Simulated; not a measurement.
**Sn: single-point calculation**

- system: Sn (slab, 5 atoms in the cell)
- method: DFT PBE, scalar-relativistic, plane waves, PAW, no spin polarisation

The structure derives from an entry of the Crystallography Open Database. It belongs to a series of runs on one base structure; here: repeats removed: 1. Figures and captions count atoms from 1; the log counts them from 0 in places.

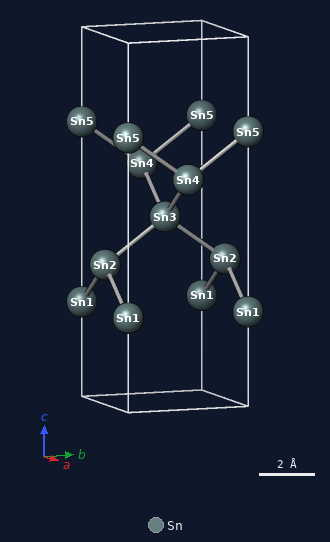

Figure 1. The input geometry (ball-and-stick view of the cell of the calculation, with the vacuum cut short, seen slightly off an axis; atoms are numbered from 1 in the order of the input). An atom can appear more than once, as a periodic image.

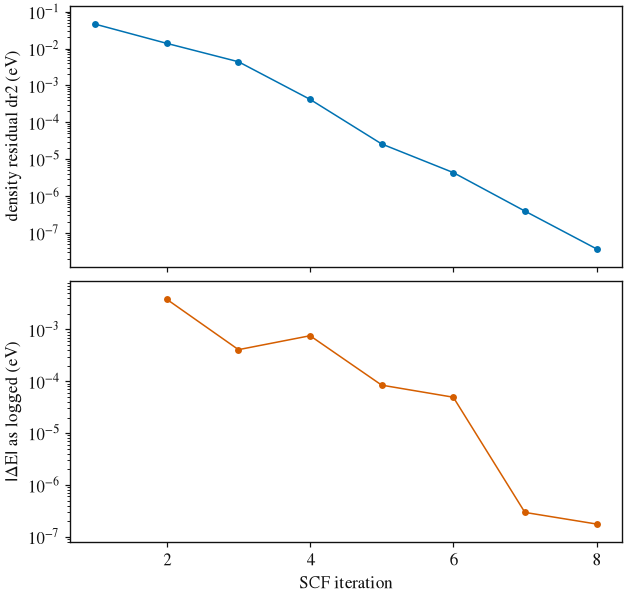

Figure 2. Convergence of the self-consistent field: density residual dr2 and size of the energy change against the SCF iteration. The residual falls at every step.

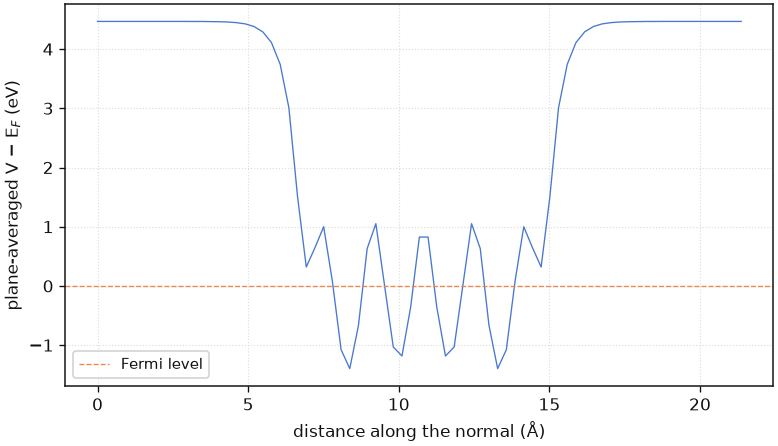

Figure 3. Plane average of the electrostatic potential energy of an electron across the cell, from the Fermi level. The vacuum level lies 4.47 eV above the Fermi level.

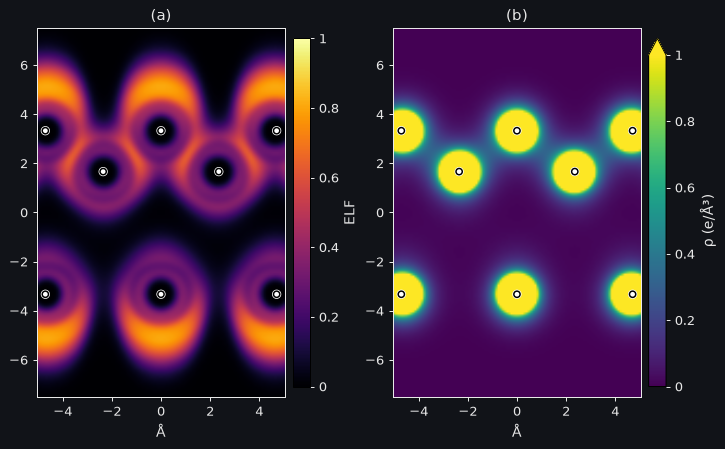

Figure 4. (a) electron localisation function; (b) valence charge density (pseudo) on the (100) plane of the calculation cell, a cut from vacuum to vacuum. Circles mark the nuclei in the plane (Sn). Atoms in the plane: Sn. Sn–Sn (2.88 Å): ρ is about 0.32 e/Å³ halfway; the ELF peaks at about 0.60 between the atoms. The density dies away to nearly zero in the vacuum. In a PAW calculation such maps are meaningful between the atoms, not at the nuclei.

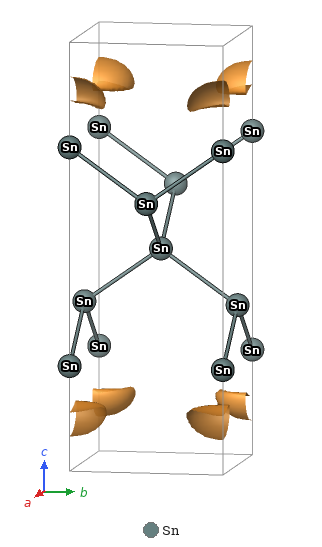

Figure 5. Isosurface of the electron localisation function at 0.7 (orange), seen slightly off an axis. Core shells and regions of very low density are left out. Sticks mark near contacts. Values along some short contacts: Sn–Sn (2.88 Å): the ELF peaks at about 0.60 between the atoms.

The input that produced these results follows, with the program's output.

### Input file
```yaml
crystal:
  lattice:
    - [4.7067117294, 0.0, 0.0]
    - [0.0, 4.7067117294, 0.0]
    - [0.0, 0.0, 21.6562955619]
  atoms:
    - { symbol: Sn, position: [0.0, 0.0, 0.3463196177] }
    - { symbol: Sn, position: [0.5, 0.0, 0.4231598089] }
    - { symbol: Sn, position: [0.5, 0.5, 0.5] }
    - { symbol: Sn, position: [0.0, 0.5, 0.5768401911] }
    - { symbol: Sn, position: [0.0, 0.0, 0.6536803823] }
basis:
  ecutwfc: 420
kpoints:
  mp_grid: { grid: [8, 8, 1] }
hamiltonian:
  xc: pbe
scf:
  occupations: { method: gaussian, width: 0.1 }
output:
  forces: true
  stress: true
  eigenvalues: true
  write_density: true
  write_potential: true
  elf: true
  volumetric_format: npy
efield:
  axis: 3
  dipole_correction: true
  ramp_width: 0.04
```

Command:
```bash
dft run input.yaml --threads 1 --pin off --max-ram 2560MiB --backend cpu --events-out ev --progress --plain --runs-dir out
```

### What the program printed
```
Engine: dft, aarch64-unknown-linux-gnu
Pseudopotentials: kind: paw
Pseudopotential: Sn, paw, valence charge 14, recommended cutoff 420 eV (normal), Sn.paw
Functional definition: PBE
  parameter kappa = 0.804
  parameter beta = 0.06672455060314922
  exchange = pbe_x(kappa = kappa, mu = beta*pi^2/3)
  correlation = pbe_c(beta = beta)
Crystal: 5 atoms, lattice volume = 479.755 Å³
Basis set: ecut = 420 eV, 9345 PW (Γ), exchange–correlation on 64×64×300 points (8 copies of the dense FFT grid, shifted against one another)
Bands: 42, of which v1, the nominal top of the filled ones, is band 35 counted from 1 (34 counted from 0)
Symmetry: 4 space group operations
k-points: 25 of 64
Non-local potential: Sn, projectors of the file, l = 0: 2, l = 1: 2, l = 2: 2, l = 3: 2
PAW form: soft (Blöchl's): semilocal exchange-correlation on the pseudo side does not see the compensation charge
PAW one-centre angular grid: Sn, 590 points (default); XC on 64 Gauss nodes
Initial density: superposition of atomic densities (neutral atoms: chi_scale 0, normalization atom), corrected by the library's trained network
Initial wavefunctions: pseudopotential atomic-orbital guess
Functional: x = pbe(κ = 0.804, μ = 0.2195149727645171), c = pbe(β = 0.06672455060314922)
SCF iter   1: F=—  HF=-30118.648007 eV  |F-HF|=—  |Δ(HF+E_count)|=         —  Δρ=1.30e-3  dr2=4.58e-2  ethr=1.77e-3  p=0.000 e·Å  D=6.14e-14 V/Å  ΔV_dip=-0.00 eV  dr2_dipole=1.16e-8  V_vac-E_F(+/−)=4.52/4.52 eV  ⟨swp⟩=8.8  Hψ=4786  notcnv=0
efield: sawtooth ramp at fractional position 0.9800 (placed from the atoms, in the widest stretch of the axis that holds none; the zero of the levels goes with the place), width 0.0400; the density the first Hamiltonian is built on has a dipole p = 0.000 e·Å; the dipole correction subtracts the counter field D = 6.14e-14 V/Å, which shifts the + side's vacuum level by -0.00 eV against the − side's; the planar-averaged density in the ramp window peaks in size at 5.3e-6 e/Å³
preconditioner: auto → LDOS  [metal: Δε(μ)=0.054 eV  Ē_g=6.250 eV  σ=0.100 eV  W_gap=0.29  n_scr=76 (ndim 8)  ℏωp=7.6 eV  f_vac=0.551  D(μ)=6.69/eV (n_scr^D=30)  β→1.0]
SCF iter   2: F=—  HF=-30118.644191 eV  |F-HF|=—  |Δ(HF+E_count)|=   3.82e-3  Δρ=6.95e-4  dr2=1.38e-2  ethr=6.55e-5  p=0.000 e·Å  D=2.70e-6 V/Å  ΔV_dip=-0.00 eV  dr2_dipole=9.86e-9  V_vac-E_F(+/−)=4.51/4.51 eV  ⟨swp⟩=2.3  Hψ=1657  notcnv=0  defer=24
SCF iter   3: F=—  HF=-30118.643784 eV  |F-HF|=—  |Δ(HF+E_count)|=   4.08e-4  Δρ=5.48e-4  dr2=4.39e-3  ethr=1.97e-5  p=-0.000 e·Å  D=-9.82e-7 V/Å  ΔV_dip=0.00 eV  dr2_dipole=4.54e-10  V_vac-E_F(+/−)=4.49/4.49 eV  ⟨swp⟩=2.0  Hψ=1757  notcnv=0  defer=24
SCF iter   4: F=—  HF=-30118.643025 eV  |F-HF|=—  |Δ(HF+E_count)|=   7.58e-4  Δρ=2.37e-4  dr2=4.20e-4  ethr=6.27e-6  p=-0.000 e·Å  D=-5.70e-7 V/Å  ΔV_dip=0.00 eV  dr2_dipole=9.42e-10  V_vac-E_F(+/−)=4.47/4.47 eV  ⟨swp⟩=2.0  Hψ=1862  notcnv=0  defer=24
SCF iter   5: F=—  HF=-30118.642941 eV  |F-HF|=—  |Δ(HF+E_count)|=   8.43e-5  Δρ=4.31e-5  dr2=2.60e-5  ethr=6.00e-7  p=-0.000 e·Å  D=-6.33e-7 V/Å  ΔV_dip=0.00 eV  dr2_dipole=1.99e-10  V_vac-E_F(+/−)=4.47/4.47 eV  ⟨swp⟩=2.0  Hψ=1892  notcnv=0  defer=24
SCF iter   6: F=—  HF=-30118.642990 eV  |F-HF|=—  |Δ(HF+E_count)|=   4.93e-5  Δρ=1.67e-5  dr2=4.36e-6  ethr=3.71e-8  p=-0.000 e·Å  D=-3.21e-7 V/Å  ΔV_dip=0.00 eV  dr2_dipole=7.22e-13  V_vac-E_F(+/−)=4.47/4.47 eV  ⟨swp⟩=2.0  Hψ=1277  notcnv=0  defer=26
SCF iter   7: F=—  HF=-30118.642991 eV  |F-HF|=—  |Δ(HF+E_count)|=   2.95e-7  Δρ=7.28e-6  dr2=3.95e-7  ethr=6.23e-9  p=-0.000 e·Å  D=-1.65e-7 V/Å  ΔV_dip=0.00 eV  dr2_dipole=4.54e-13  V_vac-E_F(+/−)=4.47/4.47 eV  ⟨swp⟩=2.0  Hψ=1521  notcnv=0  defer=26
SCF iter   8: F=-30118.642991 eV  HF=-30118.642991 eV  |F-HF|=4.46e-8  |Δ(HF+E_count)|=   1.76e-7  Δρ=2.08e-6  dr2=3.74e-8  ethr=1.43e-10  p=-0.000 e·Å  D=-8.11e-8 V/Å  ΔV_dip=0.00 eV  dr2_dipole=2.79e-14  V_vac-E_F(+/−)=4.47/4.47 eV  ⟨swp⟩=18.6  Hψ=9050  notcnv=0
SCF 1 converged in 8 iterations: F = -30118.642991 eV  dr2 = 3.74e-8
  greatest PAW one-centre occupation: 0.991 electrons in one spin orbital (limit 2), on the Sn atom at site 0 (counted from 0), in its partial waves of l = 2
WARN: The output density's exchange-correlation potential varies sharply where the density is thin. Do not read a vacuum level from v_tot or v_xc, or from such a field of the output density. On a cell that repeats whose density bears no net charge and no dipole along the vacuum's axis use v_es (v_loc + v_h of the components); under efield.dipole_correction with no amplitude use v_es + v_field, which holds any external_charges[].barrier, or the levels of the report's work_function block, which leave it out; under a non-zero efield.amplitude the vacuum is tilted and has no level; on a cell that repeats and bears such a dipole with no correction it is tilted too, and efield.dipole_correction with no amplitude gives each side of its ramp a level where efield: is served; in a cell that repeats whose density bears a net charge (total_charge, or a fill off its count) it is curved and has none; of a slab under crystal.periodic whose density bears no net charge use v_es, which has a level on each side, short of where the two are joined; of another it falls or rises all the way out and has none; of a slab beside external_charges read slab_vacuum_level instead, which it has where they leave it neutral. The grid or the basis barely resolves most such structure, and the values can differ between equally converged runs; as a rule a tighter scf.convergence.dr2_threshold does not remove it. Where the density itself ripples (under the LDA too) a higher basis.ecutwfc lessens it. The files hold the spikes' plane waves up to the density's cutoff. Files: v_tot_of_output_density and the like, and their columns of v_z.tsv (output.write_potential); v_xc_of_output_density and the like, and their columns of v_comp_z.tsv (output.write_potential_components). Measured: with its Gaussian average of σ = 0.25 Å subtracted twice, the exchange-correlation potential is over 0.1 eV at 106 of the grid points where the equally averaged density (valence and model cores) is under 1e-3 e/Å³, and 1.13 eV at the most among them, at an averaged density of 3.1e-8 e/Å³. The input density's (outcome.potential() and, of a run that writes arrays, v_tot and v_xc) is over 0.1 eV, so measured, at 15 points of its own thin density, 0.141 eV at the most. See output.write_potential in the manual, Limitations
SCF converged after 8 iterations
Free energy (F): -30118.642991 eV
Harris-Foulkes:  -30118.642991 eV  (|F-HF|=4.46e-8)
Internal energy: -30118.608925 eV  (E = F + TS)
E sigma→0 (E₀):  -30118.625958 eV
Entropy (-TS):   -0.034066 eV (-6.813 meV/atom)
Fermi energy:    -0.208439 eV
Dipole field:    D = 0.000000 V/Å  (p = 0.000000 e·Å, saw-weighted, corrected)
Work function:   Φ+ = 4.4673 eV   Φ− = 4.4673 eV
Levels:          The Fermi level and band energies are counted from a zero that moves with the ramp; work functions are not
--- Per-component energies (eV) ---
  E_band       = -1144.098407
  E_kinetic    = 928.186452
  E_local      = -33800.491417  (includes V_loc(G=0)·N_el)
  E_nonlocal   = -162.026654
  E_hartree    = 17069.383967
  E_xc         = -1907.956883
  E_vxc        = -473.347802  (∫ρ·V_xc dr)
  E_paw        = -20680.628432  (= ΣΔE_a)
  E_vpaw       = -1775.172161  (= ΣTr[D̂ρ^β])
  E_aug_tail   = -0.000002  (compensation charges beyond the density's cutoff)
  E_efield     = 0.000000  (sawtooth field / dipole correction)
  E_vefield    = 0.000000  (∫n·V_field dr)
  E_ewald      = 8434.924045
  E_smearing   = -0.034066  (= −TS)
  E_closure    = -0.000000  (closes the sum)
  Σ components = -30118.642991   (vs F -30118.642991, Δ=0.00e0)
--- Forces (eV/Å), atoms counted from 1 ---
  atom   1  Sn     0.00000000     0.00000000    -0.01117740
  atom   2  Sn     0.00000000     0.00000000    -0.04672888
  atom   3  Sn     0.00000000     0.00000000     0.00000006
  atom   4  Sn     0.00000000     0.00000000     0.04672856
  atom   5  Sn     0.00000000     0.00000000     0.01117767
  max |Σ_I F_I| component: 3.98e-9 eV/Å
--- Stress (GPa, compression-positive) ---
       -0.213658       0.000000       0.000000
        0.000000      -0.213658       0.000000
        0.000000       0.000000       0.076774
  P = ⅓ Tr σ = -0.1168 GPa (-1.168 kbar)
--- Band table (eV; the first three rows and the last of 25) ---
  k-point 0: bands = ["-21.4774", "-21.4767", "-21.4706", "-21.4706", "-21.4147", "-21.4147", "-21.4129", "-21.4092", "-21.4084", "-21.4084", "-21.4035", "-21.3935", "-21.3380", "-21.3218", "-21.3159", "-21.1020", "-21.0711", "-21.0615", "-21.0548", "-21.0483", "-21.0483", "-21.0283", "-21.0194", "-21.0000", "-21.0000", "-9.5862", "-8.5307", "-6.9305", "-4.8033", "-2.5415", "-1.6638", "-1.6638", "-0.6375", "-0.6375", "0.3756", "1.0684", "1.3152", "1.4374", "1.4374", "1.5718", "1.8305", "3.8219"]
  k-point 1: bands = ["-21.4825", "-21.4783", "-21.4719", "-21.4662", "-21.4170", "-21.4165", "-21.4138", "-21.4098", "-21.4090", "-21.4047", "-21.3994", "-21.3881", "-21.3367", "-21.3219", "-21.3135", "-21.1039", "-21.0795", "-21.0677", "-21.0587", "-21.0474", "-21.0405", "-21.0263", "-21.0256", "-20.9994", "-20.9899", "-9.4986", "-8.4646", "-6.9149", "-4.9051", "-2.9547", "-1.9438", "-1.5919", "-0.8177", "-0.6138", "0.1989", "1.0254", "1.3082", "1.4547", "1.5521", "2.0097", "2.4630", "3.4675"]
  k-point 2: bands = ["-21.4871", "-21.4812", "-21.4749", "-21.4612", "-21.4204", "-21.4152", "-21.4147", "-21.4101", "-21.4099", "-21.4006", "-21.3919", "-21.3821", "-21.3336", "-21.3235", "-21.3106", "-21.1089", "-21.0883", "-21.0733", "-21.0653", "-21.0471", "-21.0409", "-21.0230", "-21.0225", "-20.9980", "-20.9803", "-9.2454", "-8.3057", "-6.8967", "-5.1890", "-3.8316", "-2.2405", "-1.3899", "-0.9321", "-0.5761", "-0.3067", "0.5533", "1.3681", "1.4900", "1.5701", "2.9614", "3.5919", "3.6972"]
  k-point 24: bands = ["-21.4857", "-21.4824", "-21.4739", "-21.4642", "-21.4642", "-21.4172", "-21.4172", "-21.4123", "-21.3943", "-21.3640", "-21.3545", "-21.3545", "-21.3505", "-21.3256", "-21.3054", "-21.1363", "-21.1099", "-21.1099", "-21.0570", "-21.0570", "-21.0420", "-21.0287", "-21.0074", "-20.9676", "-20.9676", "-7.1305", "-7.0097", "-7.0097", "-6.6399", "-6.6049", "-2.3227", "-2.2500", "-2.2500", "-1.1220", "-0.5942", "-0.3815", "-0.3815", "1.8401", "2.3961", "2.3961", "3.2077", "4.2030"]
```

### Key numbers

- outcome: converged
- electrons treated: 70
- free energy: −30118.6430 eV
- work function, top face: 4.47 eV
- work function, bottom face: 4.47 eV
- Fermi energy: −0.208 eV
- gap on the k-point mesh: none (metallic)
- work function (upper face): 4.47 eV
- largest force (length of the vector): 0.047 eV/Å
- hardware: 1 thread of Arm Neoverse V1, 24 GiB of memory available, shared host
- wall time: 59 s
- peak memory: 0.69 GiB

### Remarks

Warnings of the run: the exchange-correlation potential is rough where the density is thin.
